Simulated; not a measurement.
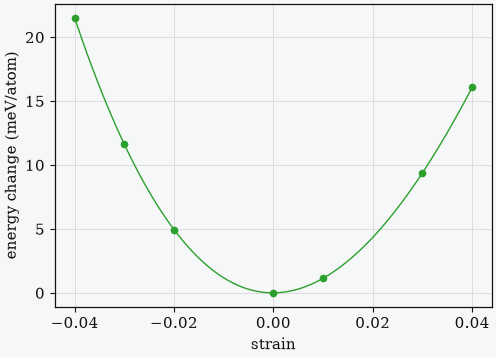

The picture above shows the energy change against strain for Cu, space group Cmcm (No. 63).

The given structure:
```yaml
crystal:
  lattice:
    - [1.21480, -3.95985, 0.00000]
    - [1.21480, 3.95985, 0.00000]
    - [0.00000, 0.00000, 2.46771]
  atoms:
    - { symbol: Cu, position: [0.13385, 0.86615, 0.25000] }
    - { symbol: Cu, position: [0.86615, 0.13385, 0.75000] }
```

Computed with an electronic-structure code: homogeneous strain of a crystal along one Voigt pattern with engineering shear, fractional coordinates fixed, by plane-wave density functional theory with PAW datasets, free energies less that of the undisturbed cell; scalar-relativistic. Level: PBEsol, no spin polarisation.

wave cutoff 420 eV; k mesh 26×26×24; occupations Gaussian; smearing width 0.15 eV; k shift (0, 0, 0) (mesh steps); start relaxed; strain pattern (1, 0, 0, 0, 0, 0) (xx yy zz yz xz xy with engineering shear).

**Does the undistorted structure sit at the bottom of the curve?**

Yes: the energy rises on both sides of the starting structure, which is therefore a minimum along this path.

**Which elastic constant follows from the slope of the stress, and how large is it?**

The slope of stress against strain at the start, which at zero pressure is the clamped-ion constant C11, is 312 GPa.

Timing: 7 of the runs behind this (PBEsol single point; inputs of 2 atoms) took 30 to 46 s of wall time each (median 32 s), on one thread of Intel Xeon 6975P-C (Granite Rapids). Launch command: `dft run input.yaml --threads 1 --pin off --max-ram 2560MiB --backend cpu --events-out ev --progress --plain --runs-dir out`. The hosts were shared with other jobs. The program was a development build.
